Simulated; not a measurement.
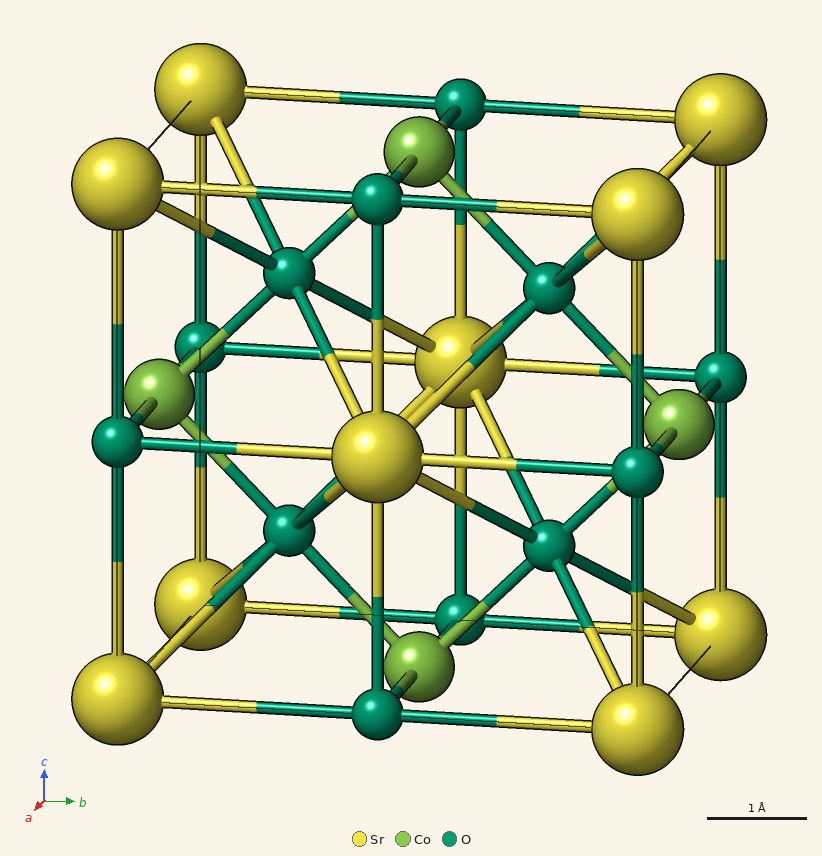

A ball-and-stick rendering, viewed slightly off an axis. One cell (the run's own, in a reduced setting) is framed, with atoms on its boundary repeated.

```xyz
10
Lattice="0.0000 3.8161 0.0000 3.8161 0.0000 3.8161 3.8161 0.0000 -3.8161" Properties=species:S:1:pos:R:3 pbc="T T T"
Sr    0.0000    0.0000    0.0000
Sr    3.8161    0.0000    0.0000
Co    5.7241    1.9080    1.9080
Co    1.9080    1.9080    1.9080
O     1.9080    1.9080    0.0000
O     5.7241    1.9080    0.0000
O     3.8161    1.9080   -1.9080
O     3.8161    1.9080    1.9080
O     5.7241    0.0000    1.9080
O     1.9080    0.0000    1.9080
```

Results below were computed with DFT, PAW plane waves, r2SCAN+U; the settings were 500 eV cutoff, k-points about 0.29 Å⁻¹ apart, tetrahedron occupations, U_eff = 3.34 eV on Co d, collinear spins.

### What magnetic order and moments does the run give?

In the lowest state found: ferromagnetic (within this cell). Site moments: 2 Co +2.6 μB. The net spin moment of the whole cell is 6.1 μB, including what lies between the atoms and on sites without an arrow.

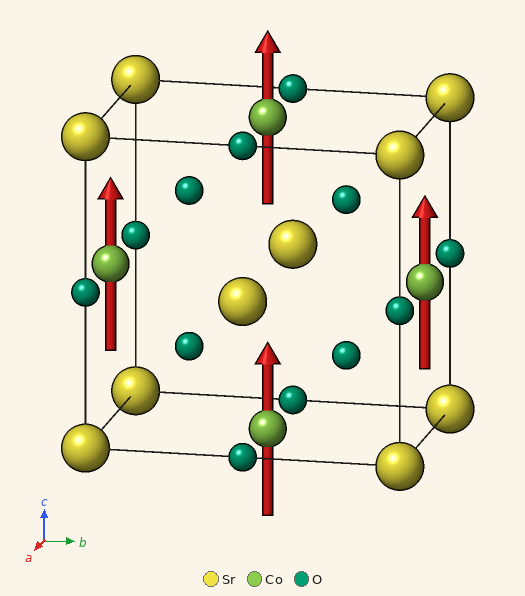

Arrows are the site magnetic moments above 0.25 μB (those induced on non-metal atoms are left out); longer means larger, and red and blue are up and down (without spin-orbit coupling the axis itself is arbitrary).

The structure is a structure as deposited in the Crystallography Open Database, scaled to 99.0 % of the listed volume; no relaxation was done. It went into a calculation with the program.

Timing: the run behind this (10 atoms in its input) took 9.3 min of wall time on 2 threads (processor not recorded). The program was a development build.
